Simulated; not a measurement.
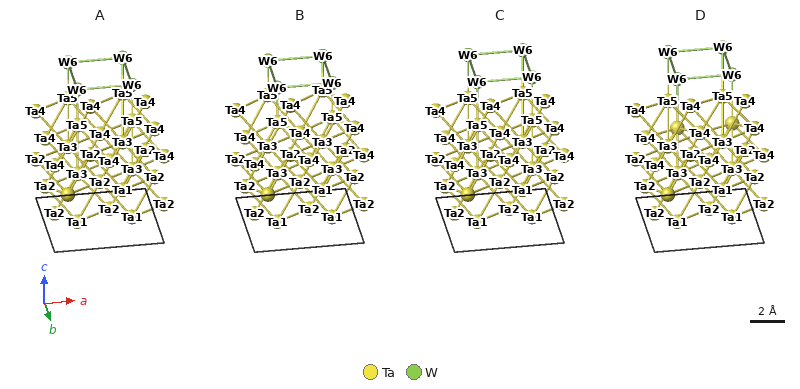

4 geometries from one constrained relaxation of a slab of composition Ta5W (cut from the Im-3m phase), in shuffled order. A ball-and-stick model of the 2 × 2 repeat of the cell, outlined in the plane, without the vacuum, seen from a free direction.

Case: W put at a top Ta site. The slab is the (1 0 0) face of Ta with W on it. 2 atoms are held fixed.

Level of theory: DFT PBEsol, scalar-relativistic, plane waves, PAW. Settings: plane-wave cutoff 420 eV; k-point mesh 9 × 9 × 1; occupations gaussian; smearing width 0.1 eV; collinear spin; dipole correction; atoms relaxed in a fixed cell; force threshold 0.03 eV/Å; at most 70 steps.

Question: Order the frames from highest to lowest energy.

Answer: D, C, B, A. They are steps 0, 1, 3, 6, at +1.325 eV per cell of the calculation, +0.664 eV per cell of the calculation, +88.1 meV per cell of the calculation relative to the last. W6 moves most: 0.70 Å along the normal (−c). Largest moves by element: W 0.70 Å, Ta 0.19 Å. The lattice vectors keep their values. Some distances before and after: Ta5–W6 3.320 → 2.426 Å, Ta3–Ta5 3.077 → 3.303 Å, Ta4–Ta5 2.715 → 2.847 Å, Ta2–Ta4 3.313 → 3.265 Å. Bond angles that change, for instance: Ta4–Ta5–Ta4 117.4° → 109.1°, Ta4–Ta5–W6 121.3° → 125.4°, Ta4–Ta5–Ta4 74.3° → 70.4°. After 5 accepted moves (6 points after the start) the energy has fallen by 1.325 eV per cell of the calculation. Largest force component left free by the constraints: 2.1 eV/Å at the start, 0.014 eV/Å at the end. The line search rejected the trial step at point 5 of the run, counted from 0. The program noted that the starting moments weren't kept. The run may lie on a higher electronic state than the lowest, so the end point isn't shown to be the ground-state structure. Cost: 12 min on 1 thread of Intel(R) Xeon(R) Processor @ 2.70GHz, on a shared host, peak memory 0.72 GiB.

Limits of the set-up: the periodic images lie only 3.3 Å apart, so the values are limited by the cell's size.
